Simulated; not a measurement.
**Geometry relaxation, with input and output: Mo₁₁Te₂₄As (part 3 of 3)**

The same run, continued: Mo₁₁Te₂₄As (defect cell, 36 atoms in the cell); DFT PBE, scalar-relativistic, plane waves, PAW, spin-polarised; cutoff 420 eV, 2×1×1 k-mesh, Gaussian smearing of 0.05 eV, collinear spins. The structure derives from an entry of the Crystallography Open Database.

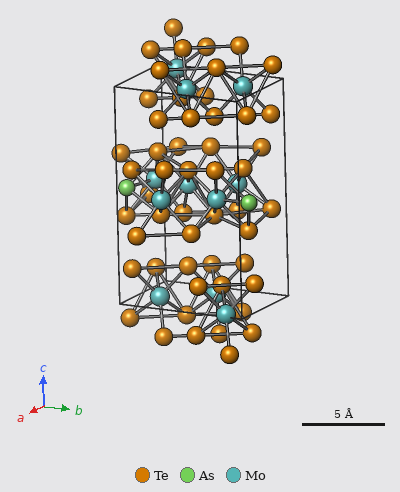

*The geometry at step 5 of the log (ball-and-stick view of the cell of the calculation, seen slightly off an axis; bonded neighbours outside the cell are drawn too).*

## Output, continued
```
--- Relaxed structure (10 steps of the walk, 9 accepted, 0 SCFs on fresh bases) ---
  F+E_penalty+E_count = -226898.42120072 eV   max|allowed force component| = 2.727e-2 eV/Å
  atoms:
    - { symbol: Te, position: [0.5074343190420811, 0.8814187395221814, 0.35066757581187447] }
    - { symbol: Te, position: [0.9030525873499983, 0.5617642236359721, 0.3494796215781358] }
    - { symbol: Te, position: [0.2143754970863837, 0.2403912558931655, 0.35059370023462183] }
    - { symbol: Te, position: [0.8262978473930517, 0.7391277996950453, 0.6498928224875895] }
    - { symbol: Te, position: [0.09523511783611657, 0.4261338706530138, 0.6583104301344654] }
    - { symbol: Te, position: [0.42933725715020987, 0.12899953237316947, 0.6522710518539482] }
    - { symbol: Te, position: [0.6893738727598877, 0.7214921916818059, 0.10411512044358757] }
    - { symbol: Te, position: [0.02321135212616532, 0.3869817077558596, 0.10470193894036943] }
    - { symbol: Te, position: [0.35516736581442265, 0.05488752657733037, 0.10387513062096836] }
    - { symbol: Te, position: [0.6434788756377283, 0.9454931720404988, 0.8937219061510496] }
    - { symbol: Te, position: [0.9793966062016721, 0.6122136255770994, 0.8970201259526899] }
    - { symbol: Te, position: [0.3102338551852097, 0.2814758609996995, 0.8945224471402476] }
    - { symbol: Te, position: [0.18976510513160255, 0.7218165681249916, 0.15001267633381649] }
    - { symbol: Te, position: [0.5253237522242657, 0.38560910914348295, 0.1506575683717022] }
    - { symbol: Te, position: [0.8565776822277568, 0.054793404204951504, 0.15040375616650936] }
    - { symbol: Te, position: [0.1435582315905368, 0.9472536205918329, 0.848228136433064] }
    - { symbol: Te, position: [0.4751489241284643, 0.6127493052103128, 0.8485730043458823] }
    - { symbol: Te, position: [0.8067228652924875, 0.28007343115805045, 0.8480767807803863] }
    - { symbol: Te, position: [0.05149614878312722, 0.896339072543599, 0.3980269603450836] }
    - { symbol: Te, position: [0.4023699646238402, 0.563339897159222, 0.38511988296270844] }
    - { symbol: Te, position: [0.6959753894958655, 0.23924378896384377, 0.3951920931829271] }
    - { symbol: Te, position: [0.31182221172636687, 0.7737436482610296, 0.6008532740625777] }
    - { symbol: Te, position: [0.6165836812675608, 0.43947379152192845, 0.6063354617121198] }
    - { symbol: Te, position: [0.9523673146917648, 0.10591462531030094, 0.6205812686423032] }
    - { symbol: As, position: [0.6819697943090418, 0.9576311426743866, 0.5030786384114166] }
    - { symbol: Mo, position: [0.07754816890500862, 0.6282154786217473, 0.50187318978135] }
    - { symbol: Mo, position: [0.35007822830585, 0.33466424853817767, 0.5065586843061761] }
    - { symbol: Mo, position: [0.6622339826084039, 0.6757626098186571, 0.49360304736199934] }
    - { symbol: Mo, position: [0.9557829476839037, 0.3443176378233547, 0.4977717405775404] }
    - { symbol: Mo, position: [0.2648737257196825, 0.04618754344146078, 0.4999954594474961] }
    - { symbol: Mo, position: [0.963372389795452, 0.8579594383282259, 0.008446453493459058] }
    - { symbol: Mo, position: [0.3000583144219981, 0.5214951676569483, 0.010155381112803202] }
    - { symbol: Mo, position: [0.631130339717401, 0.1883702719779374, 0.008432849185895663] }
    - { symbol: Mo, position: [0.3689306325446503, 0.8112015808347348, 0.9897755029237933] }
    - { symbol: Mo, position: [0.7031093103090988, 0.47763481410258213, 0.9900946748956069] }
    - { symbol: Mo, position: [0.033368057712941976, 0.14682549318339974, 0.9889138859138347] }
--- Löwdin populations: 36 sites ---
  site symbol       q [e]    m [muB]
     0     Te     15.8496     0.0000
     1     Te     15.8605     0.0000
     2     Te     15.8637     0.0000
     3     Te     15.8499    -0.0000
     4     Te     15.8231     0.0000
     5     Te     15.8906     0.0000
     6     Te     15.9541     0.0000
     7     Te     15.9379     0.0000
     8     Te     15.9565     0.0000
     9     Te     15.9467     0.0000
    10     Te     15.9426     0.0000
    11     Te     15.9411    -0.0000
    12     Te     15.8842    -0.0000
    13     Te     15.8605    -0.0000
    14     Te     15.8737    -0.0000
    15     Te     15.8739     0.0000
    16     Te     15.8752    -0.0000
    17     Te     15.8654     0.0000
    18     Te     15.9000     0.0000
    19     Te     15.8685     0.0000
    20     Te     15.9840     0.0000
    21     Te     16.0123     0.0000
    22     Te     15.8990    -0.0000
    23     Te     15.8797     0.0000
    24     As     15.0565     0.0000
    25     Mo     14.0052    -0.0000
    26     Mo     14.0013     0.0000
    27     Mo     14.0239     0.0000
    28     Mo     14.0312    -0.0000
    29     Mo     13.9927    -0.0000
    30     Mo     13.9957    -0.0000
    31     Mo     14.0003     0.0000
    32     Mo     14.0018     0.0000
    33     Mo     13.9947     0.0000
    34     Mo     14.0006    -0.0000
    35     Mo     13.9960     0.0000
  spilling = 0.004173 (of n_electrons = 553.000000)
settings of this run that can trade accuracy for cost: output.eigenvalues: false. Do not mix this run's numbers with those of runs without the same settings; the input reference describes each key
```

## Trajectory as extended XYZ (Å, eV, eV/Å), 3 of the 10 frames kept, from step=1 to step=10
```
36
Lattice="-6.3300 3.4690 0.0000 -6.3300 -6.9380 0.0000 -0.9468 0.0000 13.8276" Properties=species:S:1:pos:R:3:forces:R:3 step=1 energy=-226897.05439
Te   -9.4611   -4.3532    4.9080    0.7174   0.5541  -1.8130
Te   -9.4683   -0.8672    4.8618   -0.0860  -0.2044  -0.0253
Te   -3.1384   -0.8672    4.8618   -0.3098  -0.1941  -0.3041
Te  -10.4434   -2.5733    8.9533    0.2830   0.5650   1.3294
Te   -4.1384   -2.6018    8.9658    0.2732  -0.0464   0.3133
Te   -4.1526    0.8848    8.9756    0.3497  -0.7427   0.3912
Te   -9.0318   -2.6018    1.4450   -0.0201  -0.0762   0.3232
Te   -2.7018   -2.6018    1.4450   -0.0597  -0.0285   0.2883
Te   -2.7018    0.8672    1.4450   -0.0642   0.0085   0.3675
Te  -10.9050   -4.3362   12.3826    0.0313   0.0395  -0.2664
Te  -10.9050   -0.8672   12.3826    0.0709   0.0544  -0.3168
Te   -4.5750   -0.8672   12.3826    0.0806   0.0416  -0.3884
Te   -5.8567   -4.3362    2.0548   -0.0818  -0.0291   0.3145
Te   -5.8567   -0.8672    2.0548   -0.0970  -0.0481   0.3528
Te   -5.8567    2.6018    2.0548   -0.0534  -0.0582   0.2699
Te   -7.7501   -6.0708   11.7728    0.0584  -0.0104  -0.2962
Te   -7.7501   -2.6018   11.7728    0.0927   0.0676  -0.2757
Te   -7.7501    0.8672   11.7728    0.1194   0.0759  -0.3131
Te   -6.3806   -6.0571    5.5084   -0.0908   0.2929  -1.0537
Te   -6.3481   -2.6018    5.4688   -0.1555   0.0206  -0.2641
Te   -6.3214    0.8587    5.4596   -0.5162  -0.2880  -0.4994
Te   -7.2587   -4.3362    8.3588   -0.2308   0.0874   0.3741
Te   -7.2587   -0.8672    8.3588    0.0365   0.1305   0.0645
Te   -7.2386    2.5925    8.3663   -1.1931  -0.1598   1.0397
As  -11.1276   -4.2912    7.0432    0.2392  -0.2903  -0.0590
Mo   -4.7961   -4.3362    7.0051    0.2808   1.3640  -0.3071
Mo   -4.7961   -0.8672    7.0051    0.4481  -1.1662  -0.2972
Mo   -8.8257   -2.5950    6.8546    0.2924   0.2149  -0.4744
Mo   -8.8107    0.8672    6.8225    0.0551   0.3403   0.3325
Mo   -2.4285    0.8417    6.8084   -0.3896  -0.4921   1.1790
Mo  -11.5067   -2.6018    0.1023   -0.4546   0.1819   0.2740
Mo   -5.1767   -2.6018    0.1023   -0.3921   0.0944   0.3819
Mo   -5.1767    0.8672    0.1023   -0.4198   0.2701   0.3350
Mo   -8.4301   -4.3362   13.7253    0.4275  -0.2546  -0.3311
Mo   -8.4301   -0.8672   13.7253    0.3493  -0.1220  -0.3132
Mo   -2.1001   -0.8672   13.7253    0.4092  -0.1927  -0.3326
36
Lattice="-6.3300 3.4690 0.0000 -6.3300 -6.9380 0.0000 -0.9468 0.0000 13.8276" Properties=species:S:1:pos:R:3:forces:R:3 step=5 energy=-226898.32736
Te   -9.0522   -4.3579    4.7729   -0.1702  -0.0834   0.2031
Te   -9.5666   -0.7831    4.8633   -0.0804   0.0398  -0.1804
Te   -3.2306   -0.8953    4.8759    0.0122  -0.0468   0.0089
Te  -10.5412   -2.2844    8.9460   -0.0052  -0.1440   0.0750
Te   -3.9723   -2.6390    9.0885   -0.1095   0.0612   0.0154
Te   -4.2524    0.6424    8.9921    0.1472  -0.0931  -0.0378
Te   -9.0184   -2.6130    1.4392    0.0399   0.0319   0.0414
Te   -2.6811   -2.5991    1.4525    0.0192  -0.0062   0.0103
Te   -2.6759    0.8489    1.4405   -0.0061  -0.0157   0.0142
Te  -10.8878   -4.3168   12.3687    0.0112  -0.0242  -0.0470
Te  -10.9035   -0.8484   12.3920   -0.0200  -0.0120   0.0791
Te   -4.5605   -0.8750   12.3780   -0.0393  -0.0024  -0.0226
Te   -5.8925   -4.3463    2.0936    0.0137   0.0000  -0.0456
Te   -5.8801   -0.8523    2.0879   -0.0097  -0.0119  -0.0766
Te   -5.8736    2.5904    2.0863   -0.0056   0.0271  -0.0081
Te   -7.7049   -6.0736   11.7323    0.0439  -0.0163  -0.0149
Te   -7.6900   -2.5968   11.7450    0.0403  -0.0209   0.0154
Te   -7.6792    0.8535   11.7291    0.0518   0.0514   0.0129
Te   -6.4022   -6.0601    5.5211   -0.0124   0.1221  -0.1920
Te   -6.4708   -2.5041    5.3136   -0.0576  -0.1052  -0.0664
Te   -6.3476    0.7782    5.4914    0.1222  -0.0986  -0.1082
Te   -7.4065   -4.2945    8.3540   -0.1198   0.0233  -0.0753
Te   -7.3016   -0.9264    8.3765    0.0325   0.0546   0.0680
Te   -7.3215    2.5660    8.5725    0.0114   0.0539   0.0898
As  -10.8643   -4.2820    6.8929    0.1249  -0.0582   0.1347
Mo   -4.9746   -4.1187    6.9081    0.4338   0.2332   0.3225
Mo   -4.8591   -1.1098    6.9994    0.0601   0.1366   0.2473
Mo   -8.9194   -2.4746    6.8117   -0.2033   0.1379  -0.0665
Mo   -8.7523    0.9353    6.9063    0.0761  -0.1047  -0.2213
Mo   -2.4602    0.6625    6.9386   -0.2455  -0.1169  -0.1510
Mo  -11.5238   -2.5906    0.1232    0.0847  -0.0642  -0.0361
Mo   -5.1912   -2.5959    0.1421   -0.0257   0.1213   0.0150
Mo   -5.1743    0.8831    0.1139    0.0179  -0.0089   0.0352
Mo   -8.3857   -4.3552   13.6961   -0.0927   0.0369   0.0143
Mo   -8.3942   -0.8645   13.7030    0.0280  -0.0703  -0.0214
Mo   -2.0422   -0.8937   13.6863   -0.1686  -0.0279  -0.0302
36
Lattice="-6.3300 3.4690 0.0000 -6.3300 -6.9380 0.0000 -0.9468 0.0000 13.8276" Properties=species:S:1:pos:R:3:forces:R:3 step=10 energy=-226898.42120
Te   -9.1235   -4.3550    4.8489   -0.0085   0.0021  -0.0087
Te   -9.6032   -0.7648    4.8325   -0.0082   0.0051   0.0078
Te   -3.2106   -0.9242    4.8479   -0.0032  -0.0111  -0.0031
Te  -10.5245   -2.2616    8.9865   -0.0007   0.0060   0.0085
Te   -3.9236   -2.6261    9.1029   -0.0004   0.0067   0.0071
Te   -4.1518    0.5944    9.0194   -0.0108   0.0014   0.0073
Te   -9.0294   -2.6143    1.4397    0.0001   0.0040  -0.0061
Te   -2.6957   -2.6044    1.4478   -0.0044  -0.0060  -0.0003
Te   -2.6940    0.8513    1.4363   -0.0015   0.0010  -0.0082
Te  -10.9044   -4.3276   12.3581    0.0005  -0.0048  -0.0022
Te  -10.9242   -0.8500   12.4037   -0.0027   0.0027  -0.0004
Te   -4.5925   -0.8767   12.3691   -0.0001   0.0033  -0.0011
Te   -5.9123   -4.3497    2.0743    0.0052   0.0016  -0.0044
Te   -5.9088   -0.8530    2.0832    0.0057   0.0036  -0.0019
Te   -5.9114    2.5913    2.0797   -0.0032  -0.0042  -0.0035
Te   -7.7079   -6.0740   11.7290    0.0004  -0.0048   0.0017
Te   -7.6898   -2.6030   11.7337   -0.0007   0.0074   0.0007
Te   -7.6824    0.8554   11.7269    0.0013  -0.0016  -0.0062
Te   -6.3766   -6.0402    5.5038    0.0054  -0.0103   0.0013
Te   -6.4776   -2.5126    5.3253   -0.0008  -0.0117   0.0111
Te   -6.2941    0.7545    5.4646   -0.0171   0.0049  -0.0076
Te   -7.4405   -4.2865    8.3084    0.0016  -0.0017  -0.0039
Te   -7.2589   -0.9101    8.3842   -0.0001   0.0044   0.0075
Te   -7.2865    2.5689    8.5812   -0.0029  -0.0020  -0.0011
As  -10.8550   -4.2783    6.9564    0.0150   0.0101   0.0273
Mo   -4.9427   -4.0895    6.9397    0.0051  -0.0017  -0.0139
Mo   -4.8140   -1.1075    7.0045    0.0113  -0.0026  -0.0087
Mo   -8.9369   -2.3912    6.8254    0.0114   0.0238   0.0061
Mo   -8.7009    0.9267    6.8830   -0.0031  -0.0071  -0.0141
Mo   -2.4424    0.5984    6.9137   -0.0018  -0.0150  -0.0022
Mo  -11.5370   -2.6106    0.1168   -0.0032   0.0063   0.0030
Mo   -5.2100   -2.5772    0.1404   -0.0010   0.0027  -0.0014
Mo   -5.1954    0.8825    0.1166   -0.0052  -0.0080  -0.0013
Mo   -8.4074   -4.3483   13.6862    0.0057  -0.0019   0.0022
Mo   -8.4115   -0.8747   13.6907    0.0068  -0.0045   0.0032
Mo   -2.0769   -0.9029   13.6743    0.0041   0.0017   0.0056
```

## Key numbers

| quantity | value |
| --- | --- |
| outcome | converged |
| electrons treated | 553 |
| free energy | −226898.4212 eV |
| Fermi energy | 12.459 eV |
| net moment of the cell | 0.00 μB |
| integrated absolute moment | 0.00 μB |
| final volume | 910.91 Å³ |
| largest force (length of the vector) at the end | 0.033 eV/Å |
| hardware | 8 threads of Arm Neoverse V1, 24 GiB of memory available, shared host |
| wall time | 3.7 min (CPU time 29 min) |
| peak memory | 4.7 GiB |

## Notes

The program warns: starting moments were lost or changed. The k-point mesh may be coarse for a cell of this size, so the results may not be converged.
